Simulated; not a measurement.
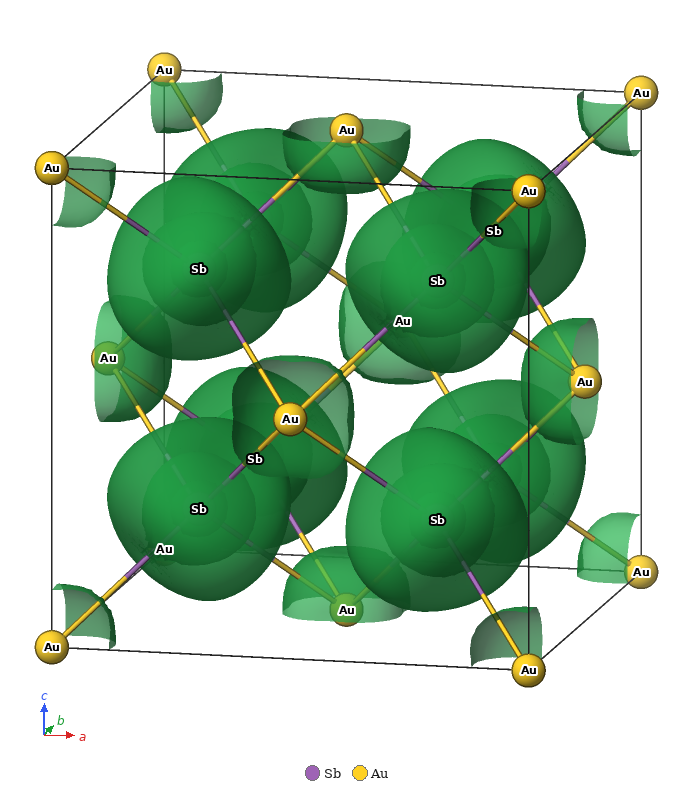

Figure 1: Sb2Au. Density of the Kohn–Sham states from 0.0 to +1.2 eV about the Fermi level (the empty states just over the Fermi level), scaled to one electron a cell: green surface at 0.02 1/Å³, in the conventional cell seen slightly off an axis.

Space group Fm-3m; the calculation finds a residual pressure of about 9 GPa at this fixed cell. Spin-orbit coupling, left out here, splits and shifts the levels of such heavy elements, by tenths of an eV up to several eV.

The calculation used DFT PBE, scalar-relativistic, plane waves, PAW.

In a PAW calculation such maps are meaningful between the atoms, not at the nuclei.

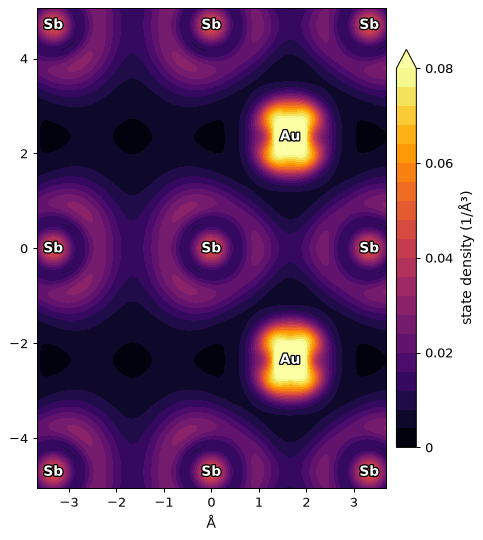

Also shown: a map on the (101) plane of the conventional cell.

Q: Describe these states.

A: Projected on a minimal set of atomic orbitals (Löwdin), they are Sb 5p (80 %) and Au 5d (10 %).
In space (atomic cells sized by Bader volumes) the density divides as Sb about 75 % and Au about 25 %.

The run took 10 s on 1 thread of Arm Neoverse N1, on a shared host, peak memory 0.38 GiB.
